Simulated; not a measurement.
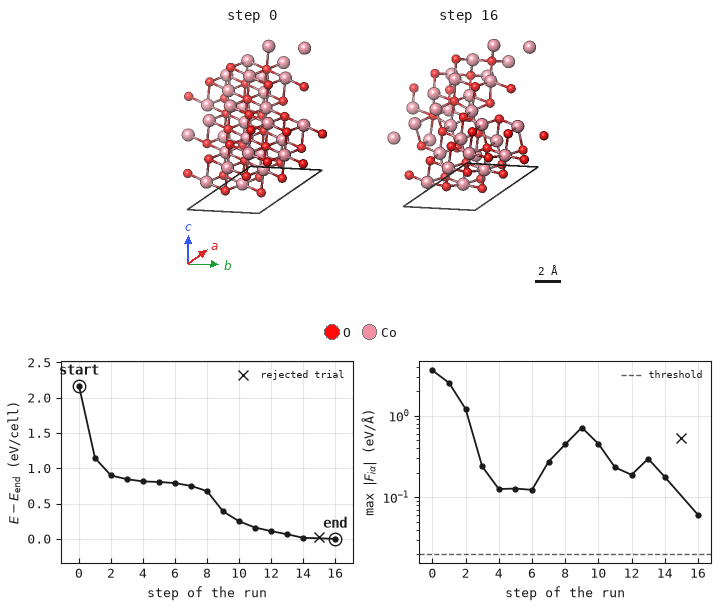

First and last geometry of a relaxation of a slab of composition CoO (cut from the I4/mmm phase), with the history of the run. A ball-and-stick model of the 3 × 2 repeat of the cell, outlined in the plane, without the vacuum, seen from a free direction.

Case: (1 0 1) slab, atoms relaxed. The slab is the (1 0 1) face of CoO.

Method: DFT PBE, scalar-relativistic, plane waves, PAW. Set-up: plane-wave cutoff 420 eV; k-point mesh 13 × 13 × 1; occupations gaussian; smearing width 0.1 eV; collinear spin; dipole correction; atoms relaxed in a fixed cell; force threshold 0.02 eV/Å; at most 60 steps.

**Did the run converge, and what did it change?**

The run was cut off at its time limit before the relaxation converged, so the last structure is only a point on the way. Over 15 accepted moves (16 points after the start) the energy falls by 2.171 eV per cell of the calculation. The largest force component goes from 3.6 to 0.061 eV/Å. The line search rejected the trial step at point 15 of the run, counted from 0. An O atom moves most relative to the structure's centre: 1.04 Å at 54° to the normal (+c side). Largest moves by element: O 1.04 Å, Co 0.97 Å. The cell doesn't change. Near-neighbour distances that change, for instance: Co–O 2.133 → 3.616 Å, Co–O 2.107 → 2.845 Å, Co–O 2.107 → 2.788 Å, Co–O 2.133 → 1.811 Å. Near contacts open: Co–O (2.11 → 2.79 Å), Co–O (2.11 → 2.85 Å), Co–O (2.13 → 3.62 Å). Among the angles between lasting bonds that change: Co–O–Co 180.0° → 103.8°, O–Co–O 180.0° → 119.2°, O–Co–O 90.0° → 125.9°.

Run time: the PBE relaxation behind this (10 atoms in its input) was stopped at its time limit after 54 min of wall time on one thread of Intel Xeon 6975P-C (Granite Rapids), with a peak memory of 1.4 GiB. The command was `dft run input.yaml --threads 1 --pin off --max-ram 2560MiB --backend cpu --events-out ev --progress --plain --runs-dir out`. The host was shared with other jobs. The program was a development build.
